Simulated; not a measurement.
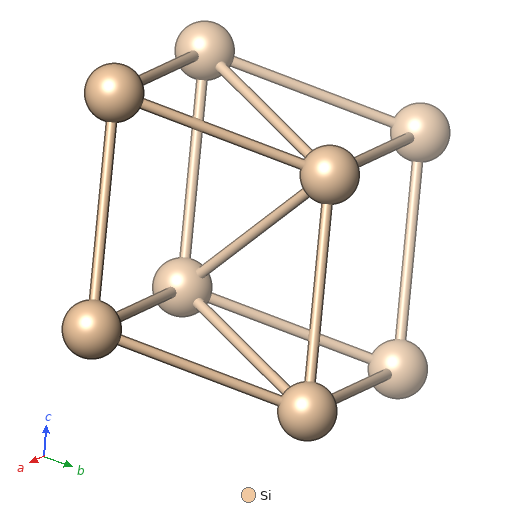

System: Si, space group I4/mmm (No. 139). The picture shows the cell.

The given structure:
```yaml
crystal:
  lattice:
    - [-1.62691, 1.62691, 1.32033]
    - [1.62691, -1.62691, 1.32033]
    - [1.62691, 1.62691, -1.32033]
  atoms:
    - { symbol: Si, position: [0.00000, 0.00000, 0.00000] }
```

How it was computed, with an electronic-structure code: deformation of a crystal at fixed volume, lengths along the axis scaled against those across it, fractional coordinates fixed, by plane-wave density functional theory with PAW datasets, free energies less that of the undisturbed cell, pressure positive in compression; scalar-relativistic. Level: PBE with D3(BJ), no spin polarisation.

| setting | value |
| --- | --- |
| wave cutoff | 420 eV |
| k mesh | 26×26×26 |
| occupations | Gaussian |
| smearing width | 0.15 eV |
| k shift | (0, 0, 0) (mesh steps) |
| start | as given |
| path | tetragonal |
| axis direction | (0, 0, 1) (Cartesian unit vector) |

What does the calculation give for the energy change and pressure against relative axial ratio? The relative axial ratio takes the values 0.80, 0.85, 0.92, 0.96, 1.00, 1.05, 1.10, 1.20, 1.30.

The energy change is 158 meV/atom at relative axial ratio 0.80 and 38 meV/atom at 1.30; the lowest computed point is at relative axial ratio 1.00 (0 meV/atom); the curve passes over a maximum at 1.20 (40 meV/atom) and turns down again towards the edge of the range. The pressure goes from 6.592 GPa at relative axial ratio 0.80 to −0.727 GPa at 1.30, not monotonically, with a low of −1.748 GPa at 1.00, and changes sign near 0.91.

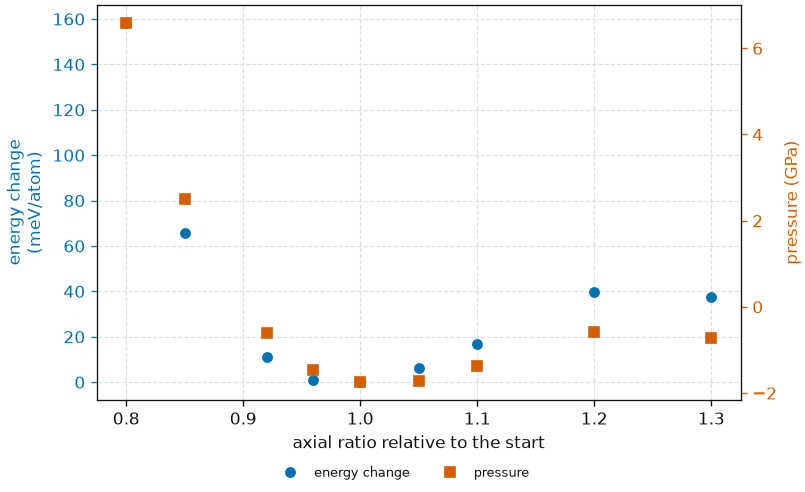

Keep in mind: reference crystal is not relaxed; the atomic fractions, and in a volume scan the shape, are frozen while scaling, which makes layered, chain and framework solids too stiff.

Timing: 9 of the runs behind this (PBE+D3(BJ) single point) took 12 to 13 s of wall time each (median 12 s), on one thread (processor not recorded). The program was a development build.
